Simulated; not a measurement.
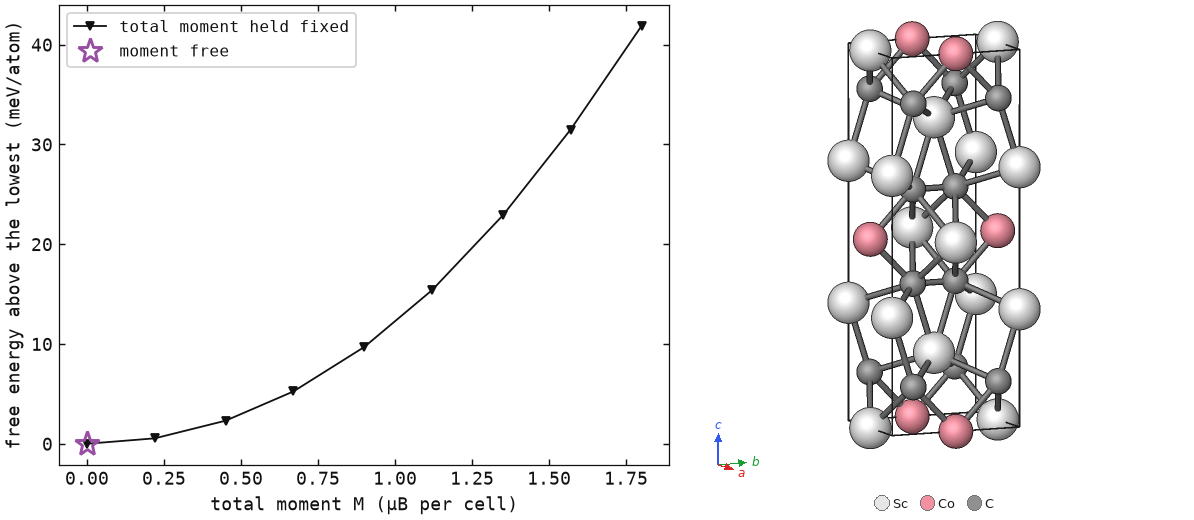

Beside the plot: the structure in its conventional cell.

Fixed-spin-moment scan.
Sc₃CoC₄ (Immm, 8 atoms in the cell); DFT, PBE, PAW, plane waves, scalar-relativistic; cutoff 420 eV, 4×5×7 k-mesh, Fermi–Dirac smearing of 0.1 eV, collinear spins.

> What does the curve say about the magnetic state?

Among the held moments the energy is lowest at M = 0 μB. The best free run ends at M = 0.0 μB, at or below every held value. Antiparallel orders weren't tried, and these are the states found from these starts; lower ones may exist.

Timing: 11 timed runs behind this (inputs of 8 atoms) needed 9.8 to 47 s of wall time each (median 25 s), on 2 threads of Arm Neoverse V1. The hosts were shared, and the program was a development build.
